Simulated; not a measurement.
**Run report: Ni2Si, field-gradient calculation (part 2 of 2)**

Continued. System: Ni2Si (Pnma, 12 atoms in the cell). Method: DFT, PBE, plane waves, PAW, spin-polarised; cutoff 420 eV, 9×12×6 k-mesh, Fermi–Dirac smearing of 0.05 eV, collinear spins. The structure derives from an entry of the Crystallography Open Database. Some settings of this run were made unusual or wrong on purpose.

Geometry of the input (Å; fractional positions):
```
4.9900  0.0000  0.0000
0.0000  3.7200  0.0000
0.0000  0.0000  7.0600
Si 0.2360  0.2500  0.3860
Si 0.2640  0.7500  0.8860
Si 0.7360  0.2500  0.1140
Si 0.7640  0.7500  0.6140
Ni 0.9580  0.2500  0.7970
Ni 0.5420  0.7500  0.2970
Ni 0.4580  0.2500  0.7030
Ni 0.0420  0.7500  0.2030
Ni 0.3250  0.2500  0.0630
Ni 0.1750  0.7500  0.5630
Ni 0.8250  0.2500  0.4370
Ni 0.6750  0.7500  0.9370
```

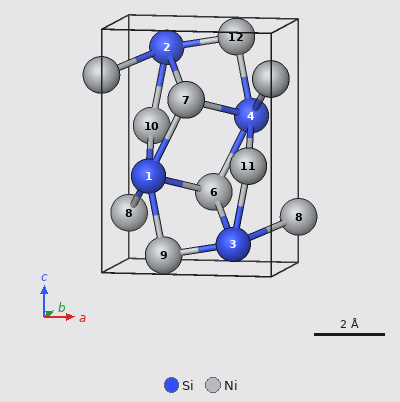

The structure (ball-and-stick view of the cell of the calculation, seen slightly off an axis; atoms are numbered from 1 in the order of the input).

## Output, continued
```
--- Forces (eV/Å), atoms counted from 1 ---
  atom   1  Si     2.69941102     0.00000000    -0.70550076
  atom   2  Si    -2.69941102     0.00000000    -0.70550076
  atom   3  Si     2.69941102     0.00000000     0.70550076
  atom   4  Si    -2.69941102     0.00000000     0.70550076
  atom   5  Ni     0.51232489     0.00000000     0.26781269
  atom   6  Ni    -0.51232489     0.00000000     0.26781269
  atom   7  Ni     0.51232489     0.00000000    -0.26781269
  atom   8  Ni    -0.51232489     0.00000000    -0.26781269
  atom   9  Ni    -1.44702613     0.00000000    -0.08826121
  atom  10  Ni     1.44702613     0.00000000    -0.08826121
  atom  11  Ni    -1.44702613     0.00000000     0.08826121
  atom  12  Ni     1.44702613     0.00000000     0.08826121
  max |Σ_I F_I| component: 6.66e-16 eV/Å
--- Stress (GPa, compression-positive) ---
       19.876233       0.000000       0.000000
        0.000000       3.322900       0.000000
        0.000000       0.000000       0.610281
  P = ⅓ Tr σ = 7.9365 GPa (79.365 kbar)
--- PAW observables at the nuclei: V_zz in 10²¹ V/m², potentials from the cell's mean, atoms counted from 1 ---
  atom   1  Si V_zz =    +1.891324   η = 0.4276   by run symmetry: allowed
            electrostatic potential = -1368.209875 V   contact ρ = 12809.764696 e/Å³   contact ρ_s (e/Å³): all electrons +0.000000, valence -0.000000
  atom   2  Si V_zz =    +1.891324   η = 0.4276   by run symmetry: allowed
            electrostatic potential = -1368.209875 V   contact ρ = 12809.764696 e/Å³   contact ρ_s (e/Å³): all electrons +0.000000, valence -0.000000
  atom   3  Si V_zz =    +1.891324   η = 0.4276   by run symmetry: allowed
            electrostatic potential = -1368.209875 V   contact ρ = 12809.764696 e/Å³   contact ρ_s (e/Å³): all electrons +0.000000, valence -0.000000
  atom   4  Si V_zz =    +1.891324   η = 0.4276   by run symmetry: allowed
            electrostatic potential = -1368.209875 V   contact ρ = 12809.764696 e/Å³   contact ρ_s (e/Å³): all electrons +0.000000, valence -0.000000
  atom   5  Ni V_zz =    -1.485313   η = 0.5784   by run symmetry: allowed   C_q = -5.8182 MHz
            electrostatic potential = -3575.531187 V   contact ρ = 130397.771985 e/Å³   contact ρ_s (e/Å³): all electrons -0.000002, valence -0.000003
  atom   6  Ni V_zz =    -1.485313   η = 0.5784   by run symmetry: allowed   C_q = -5.8182 MHz
            electrostatic potential = -3575.531187 V   contact ρ = 130397.771985 e/Å³   contact ρ_s (e/Å³): all electrons -0.000002, valence -0.000003
  atom   7  Ni V_zz =    -1.485313   η = 0.5784   by run symmetry: allowed   C_q = -5.8182 MHz
            electrostatic potential = -3575.531187 V   contact ρ = 130397.771985 e/Å³   contact ρ_s (e/Å³): all electrons -0.000002, valence -0.000003
  atom   8  Ni V_zz =    -1.485313   η = 0.5784   by run symmetry: allowed   C_q = -5.8182 MHz
            electrostatic potential = -3575.531187 V   contact ρ = 130397.771985 e/Å³   contact ρ_s (e/Å³): all electrons -0.000002, valence -0.000003
  atom   9  Ni V_zz =    +1.165972   η = 0.8286   by run symmetry: allowed   C_q = +4.5673 MHz
            electrostatic potential = -3575.255198 V   contact ρ = 130406.314889 e/Å³   contact ρ_s (e/Å³): all electrons -0.000001, valence -0.000001
  atom  10  Ni V_zz =    +1.165972   η = 0.8286   by run symmetry: allowed   C_q = +4.5673 MHz
            electrostatic potential = -3575.255198 V   contact ρ = 130406.314889 e/Å³   contact ρ_s (e/Å³): all electrons -0.000001, valence -0.000001
  atom  11  Ni V_zz =    +1.165972   η = 0.8286   by run symmetry: allowed   C_q = +4.5673 MHz
            electrostatic potential = -3575.255198 V   contact ρ = 130406.314889 e/Å³   contact ρ_s (e/Å³): all electrons -0.000001, valence -0.000001
  atom  12  Ni V_zz =    +1.165972   η = 0.8286   by run symmetry: allowed   C_q = +4.5673 MHz
            electrostatic potential = -3575.255198 V   contact ρ = 130406.314889 e/Å³   contact ρ_s (e/Å³): all electrons -0.000001, valence -0.000001
--- Band table (eV; the first three rows and the last of 280) ---
  k-point 0 ↑: bands = ["-86.5443", "-86.5441", "-86.5405", "-86.5405", "-86.1270", "-86.1269", "-86.1202", "-86.1201", "-47.0414", "-47.0410", "-47.0353", "-47.0351", "-46.9625", "-46.9594", "-46.9398", "-46.9378", "-46.9100", "-46.9083", "-46.8954", "-46.8938", "-46.5820", "-46.5816", "-46.5771", "-46.5765", "-46.5630", "-46.5607", "-46.5084", "-46.5077", "-46.5008", "-46.4968", "-46.4796", "-46.4793", "4.5342", "7.1036", "7.1505", "8.8022", "10.6985", "10.8337", "11.6999", "11.9620", "12.3171", "12.4307", "12.7910", "12.9120", "13.0794", "13.1634", "13.2225", "13.2973", "13.6763", "13.7013", "13.7758", "13.8099", "13.9642", "14.1880", "14.2878", "14.4191", "14.5296", "14.5621", "14.7829", "14.8203", "14.9224", "14.9250", "15.1070", "15.1459", "15.2259", "15.2438", "15.4836", "15.5204", "15.5216", "15.6367", "15.6433", "15.7745", "15.8168", "15.9202", "15.9910", "16.0814", "16.1206", "16.2598", "16.4932", "17.0274", "17.9051", "18.0973", "19.2438", "19.5439", "19.8510", "20.0782", "21.0666", "21.0940", "21.4331", "21.6988", "22.0821", "22.4670", "23.2965", "23.6668", "23.6934", "24.6136", "24.7344", "25.3416", "25.4161", "25.9203", "26.5626", "26.8173", "27.6974", "28.1186", "28.3426", "28.5174", "28.5476", "28.5623", "28.6929", "29.5398"]
  k-point 1 ↑: bands = ["-86.5443", "-86.5441", "-86.5405", "-86.5405", "-86.1270", "-86.1269", "-86.1202", "-86.1201", "-47.0414", "-47.0410", "-47.0353", "-47.0351", "-46.9623", "-46.9597", "-46.9397", "-46.9379", "-46.9099", "-46.9084", "-46.8953", "-46.8939", "-46.5820", "-46.5816", "-46.5771", "-46.5766", "-46.5628", "-46.5608", "-46.5083", "-46.5078", "-46.5005", "-46.4970", "-46.4796", "-46.4793", "4.6146", "6.4141", "7.8330", "8.8114", "10.7437", "10.8929", "11.6041", "11.9070", "12.2461", "12.4647", "12.8215", "12.9149", "12.9932", "13.0778", "13.2116", "13.3167", "13.7288", "13.7396", "13.7474", "13.7928", "14.0282", "14.2460", "14.2683", "14.3577", "14.4950", "14.5334", "14.7303", "14.8529", "14.8641", "14.9397", "15.1352", "15.1774", "15.2768", "15.3148", "15.4482", "15.4679", "15.5663", "15.6471", "15.6531", "15.7762", "15.8181", "15.9413", "16.0117", "16.1162", "16.2485", "16.3370", "16.4219", "16.9956", "17.7776", "18.0796", "18.7231", "19.0389", "20.5901", "20.8613", "20.9552", "21.0779", "21.1789", "21.7159", "21.8315", "22.7981", "23.3257", "23.6698", "23.7656", "24.6169", "24.7455", "25.1266", "25.4885", "26.1263", "26.3071", "26.6302", "27.0481", "27.8095", "28.2029", "28.2791", "28.5474", "29.0640", "29.3614", "29.8461"]
  k-point 2 ↑: bands = ["-86.5443", "-86.5442", "-86.5405", "-86.5405", "-86.1270", "-86.1270", "-86.1202", "-86.1202", "-47.0413", "-47.0411", "-47.0352", "-47.0351", "-46.9618", "-46.9602", "-46.9393", "-46.9382", "-46.9096", "-46.9088", "-46.8950", "-46.8942", "-46.5819", "-46.5817", "-46.5770", "-46.5767", "-46.5624", "-46.5613", "-46.5082", "-46.5079", "-46.4998", "-46.4978", "-46.4795", "-46.4794", "4.8538", "5.7725", "8.4026", "8.8123", "10.8783", "11.0908", "11.3719", "11.7256", "12.1983", "12.5635", "12.5985", "12.9017", "12.9078", "13.1025", "13.1466", "13.2660", "13.7001", "13.7505", "13.8340", "13.8414", "14.1199", "14.2268", "14.3077", "14.3090", "14.4581", "14.5211", "14.6458", "14.8552", "14.9121", "14.9231", "15.1743", "15.1959", "15.3392", "15.3592", "15.3596", "15.4801", "15.5969", "15.6506", "15.7016", "15.7956", "15.8417", "16.0192", "16.0618", "16.2125", "16.2460", "16.3174", "16.7713", "16.9275", "17.1065", "18.1761", "18.4986", "18.8175", "20.4308", "20.6094", "21.1179", "21.3758", "21.5128", "21.7536", "22.0754", "23.5447", "23.6018", "23.6079", "23.9733", "24.6717", "24.7013", "24.7531", "25.4053", "25.4122", "25.5229", "26.6705", "26.8018", "27.6456", "27.9792", "27.9967", "28.7384", "29.6459", "29.7105", "30.0610"]
  k-point 139 ↓: bands = ["-86.5423", "-86.5423", "-86.5423", "-86.5423", "-86.1242", "-86.1242", "-86.1230", "-86.1230", "-47.0389", "-47.0389", "-47.0387", "-47.0387", "-46.9528", "-46.9528", "-46.9523", "-46.9523", "-46.9006", "-46.9006", "-46.9002", "-46.9002", "-46.5801", "-46.5801", "-46.5788", "-46.5788", "-46.5366", "-46.5366", "-46.5269", "-46.5269", "-46.4929", "-46.4929", "-46.4904", "-46.4904", "7.8032", "7.8032", "8.1199", "8.1199", "9.9439", "9.9439", "10.3428", "10.3428", "12.5862", "12.5862", "12.8095", "12.8095", "13.0184", "13.0184", "13.0468", "13.0468", "13.6882", "13.6882", "13.6989", "13.6989", "14.0629", "14.0629", "14.1424", "14.1424", "14.5286", "14.5286", "14.5969", "14.5969", "14.8868", "14.8868", "14.9074", "14.9074", "15.2974", "15.2974", "15.3683", "15.3683", "15.5554", "15.5554", "15.5688", "15.5688", "15.7108", "15.7108", "15.8297", "15.8297", "16.3922", "16.3922", "16.4778", "16.4778", "17.5929", "17.5929", "18.0695", "18.0695", "19.7482", "19.7482", "19.8918", "19.8918", "21.7458", "21.7458", "22.3880", "22.3880", "24.0182", "24.0182", "24.6679", "24.6679", "26.8361", "26.8361", "27.6480", "27.6480", "27.7353", "27.7353", "27.7477", "27.7477", "29.0767", "29.0767", "29.7145", "29.7145", "30.2039", "30.2039"]
--- Löwdin populations: 12 sites ---
  site symbol       q [e]    m [muB]
     0     Si      4.4301     0.0000
     1     Si      4.4301     0.0000
     2     Si      4.4301     0.0000
     3     Si      4.4301     0.0000
     4     Ni     17.5436    -0.0000
     5     Ni     17.5436    -0.0000
     6     Ni     17.5436    -0.0000
     7     Ni     17.5436    -0.0000
     8     Ni     17.5731    -0.0000
     9     Ni     17.5731    -0.0000
    10     Ni     17.5731    -0.0000
    11     Ni     17.5731    -0.0000
  spilling = 0.011331 (of n_electrons = 160.000000)
```

Cost: of two timed runs behind this (inputs of 12 atoms), the shorter took 86 s of wall time and the longer 2 min, on 4 threads of Intel Xeon Platinum 8375C (Ice Lake). Launch command: `dft run input.yaml --threads 4 --pin off --max-ram 8192MiB --backend cpu --events-out ev --progress --plain --runs-dir out`. The hosts were shared, so the times are rough. The program was a development build.
